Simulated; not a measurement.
# YSi2: what the electrons do

Space group C2/c. The cell comes from a database of computed structures, not from a measurement.

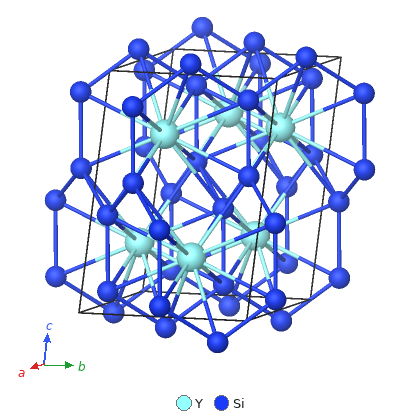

The conventional cell.

The calculation's input:

```
crystal:
  lattice:
    - [2.8069546507, -2.8057498162, 0.0]
    - [2.8069546507, 2.8057498162, 0.0]
    - [-2.7032998195, 0.0, 7.3141666149]
  atoms:
    - { symbol: "Y", position: [0.62554272, 0.37445728, 0.75] }
    - { symbol: "Y", position: [0.37445728, 0.62554272, 0.25] }
    - { symbol: Si, position: [0.0429954, 0.7914055, 0.58513217] }
    - { symbol: Si, position: [0.9570046, 0.2085945, 0.41486783] }
    - { symbol: Si, position: [0.2085945, 0.9570046, 0.91486783] }
    - { symbol: Si, position: [0.7914055, 0.0429954, 0.08513217] }
basis:
  ecutwfc: 500
  fft_grid_basis: typed
kpoints:
  mp_grid: { grid: [10, 10, 6] }
hamiltonian:
  xc: r2scan
  pseudopotentials: { kind: paw }
scf:
  occupations: { method: gaussian, width: 0.05 }
output:
  forces: true
  stress: true
  eigenvalues: true
  bader: true
  write_density: true
  volumetric_format: npy
  elf: true
```

Launched as:

```sh
dft run input.yaml --threads 2 --pin off --max-ram 4096MiB --backend cpu --events-out ev --progress --plain --runs-dir out
```

The picture shows the conventional cell (a = 5.61 Å, b = 5.61 Å, c = 7.80 Å, α = 90.00°, β = 110.28°, γ = 90.00°).

Method: DFT r2SCAN, scalar-relativistic, plane waves, PAW.

Core electrons are frozen (PAW), so the maps are meaningful between the atoms, not at the nuclei.

## 1. Bonding charge

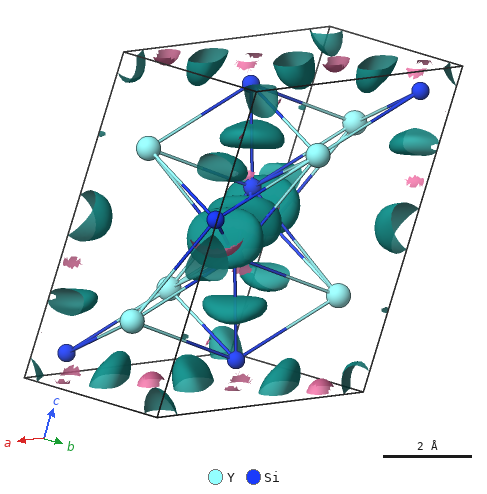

Bonding charge density, ρ(crystal) − Σ ρ(neutral atoms): teal surfaces at +0.04 and pink ones at −0.04 e/Å³, in the conventional cell seen at an oblique angle (the regions close to the nuclei are left out). Cores are masked to 1.0 Å (Y) and 0.8 Å (Si).

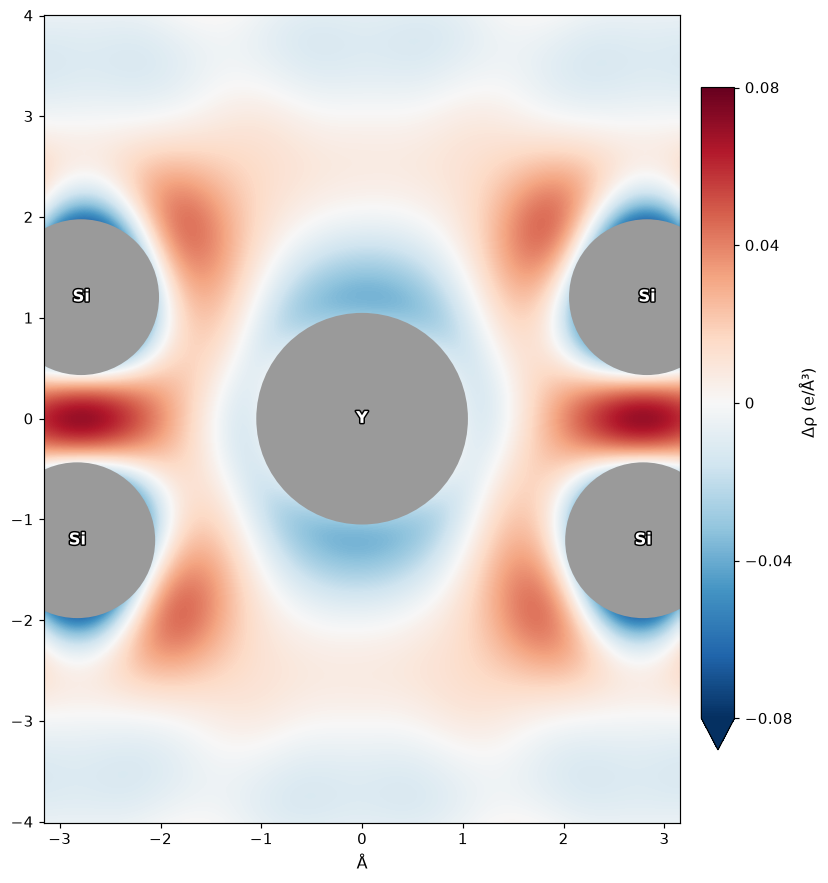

Second picture: a map on the (010) plane of the conventional cell, with grey discs over the atomic cores.

Question: Read the map: where is density gained and where lost?

Answer: Si–Si (2.34 Å): Δρ is +0.1 e/Å³ at the midpoint, where it peaks: a build-up of bond charge. Si–Y (3.04 Å): Δρ is +0.007 e/Å³ at the midpoint, so little or no bond charge builds up halfway. Over the whole cell, outside the masked cores, the largest gain, 0.1 e/Å³, lies 1.2 Å from a silicon nucleus (the plane drawn doesn't reach it), and the largest loss lies at the edge of the masked core of Si. The rearranged charge, half the integral of |Δρ|, is about 0.18 e an atom. Bader charges: Y +1.63 and Si −0.81 e. Among metals such charges hang on how the charge between the atoms is shared out.

## 2. States by energy

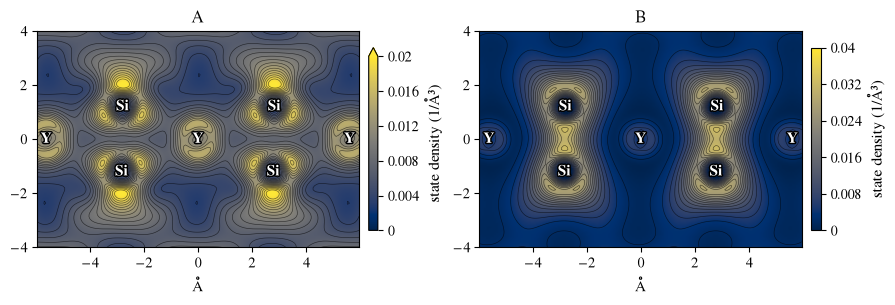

YSi2: densities of the states in two energy windows, on the (010) plane of the conventional cell.

Question: The windows, about the Fermi level, are −12.8 to −8.5 eV and −0.25 to +0.25 eV. Which panel shows which?

Answer: Panel A: −0.25 to +0.25 eV, the states at the Fermi level, mainly Si 3p (40 %), Y 4d (40 %) and Si 3s (20 %).
Panel B: −12.8 to −8.5 eV, the lower third of the occupied valence band, mainly Si 3s (60 %), Si 3p (25 %) and Y 4d (10 %).
The characters are Löwdin shares on a minimal set of atomic orbitals. At the bottom of an sp band the diffuse p orbitals of such a set take a share of s-like charge between the atoms, so the p share there is overstated.

## 3. Change of volume

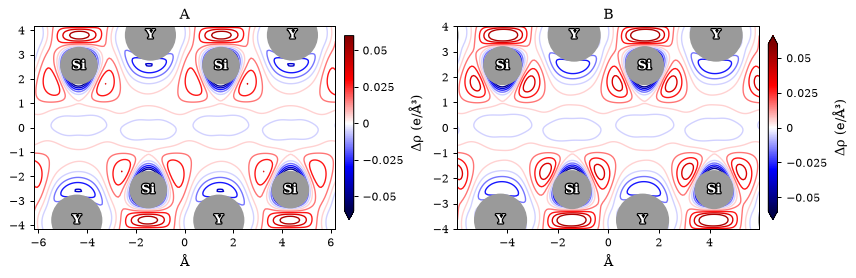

YSi2: deformation density on the (010) plane of the conventional cell at two volumes, with the same fractional coordinates and one colour scale. Grey discs cover the cores.

Question: How do the two volumes compare, and how does the bonding charge respond?

Answer: A is the larger cell: A has 112 % of the volume of B.
From B to A, Si–Si goes from 2.34 to 2.43 Å, and Δρ at its midpoint from +0.1 to +0.08 e/Å³.
From B to A, Si–Y goes from 3.04 to 3.15 Å, and Δρ at its midpoint from +0.007 to +0.008 e/Å³.
The pressure is −0.1 GPa in B and −8.1 GPa in A.
The rearranged charge is 0.18 e an atom in B and 0.19 e in A.

## 4. Taking out a sublattice

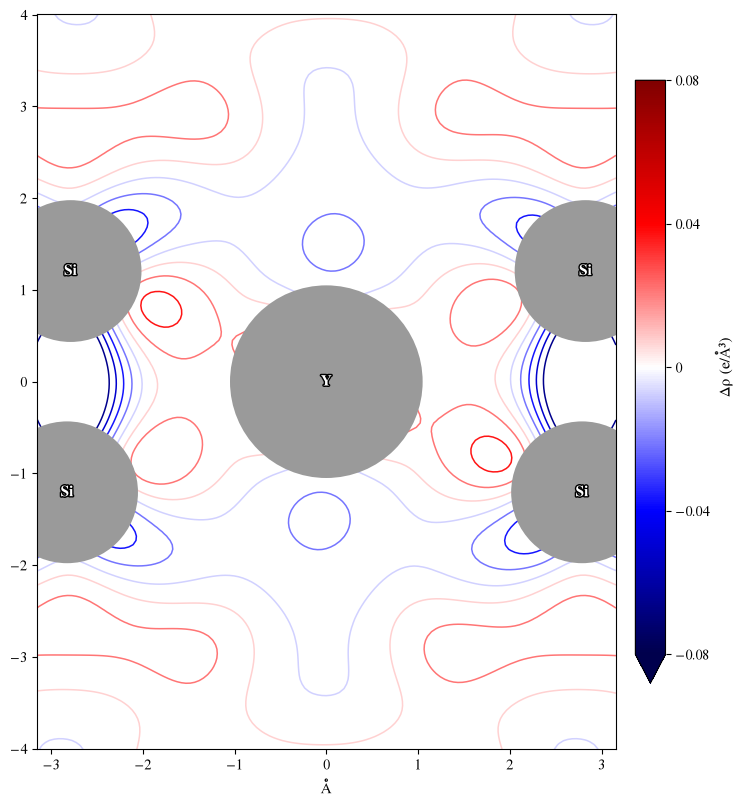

Density of the crystal less the densities of its Y sublattice and of the rest (Si), each computed alone with the atoms in place (the rest with spin, the Y sublattice without): a map on the (010) plane of the conventional cell, with grey discs over the atomic cores. Cores are masked to 1.0 Å (Y) and 0.8 Å (Si).

Question: Which way does charge flow, and where does it go?

Answer: Over the whole cell, outside the masked cores, the largest gain lies at the edge of the masked core of Si, and the largest loss, 0.12 e/Å³, lies 1.1 Å from a silicon nucleus.
About 0.5 e is rearranged for each Y atom.
By Bader's partition Y carries +1.63 e, so it gives electrons to the rest. Among metals such charges hang on how the charge between the atoms is shared out.

Question: How much energy binds the Y sublattice to the rest, with both frozen?

Answer: E(crystal) − E(Y sublattice) − E(rest) is −4.8 eV for each Y atom (negative: bound). The references are the frozen sublattices, not the elements, so this isn't a formation energy. A moment in a sublattice run without spin would make it less negative.

## 5. Putting it together

The two pressures give a mean stiffness −ΔP/Δln V of about 71 GPa over this range, with the atoms held at their fractional positions.

Run times: 2.2 min (base cell), 61 s (state densities), 2.2 min (scaled cell), 3.5 min (the rest) and 40 s (sublattice Y), on 2 threads of Arm Neoverse N1, with other jobs on the host.
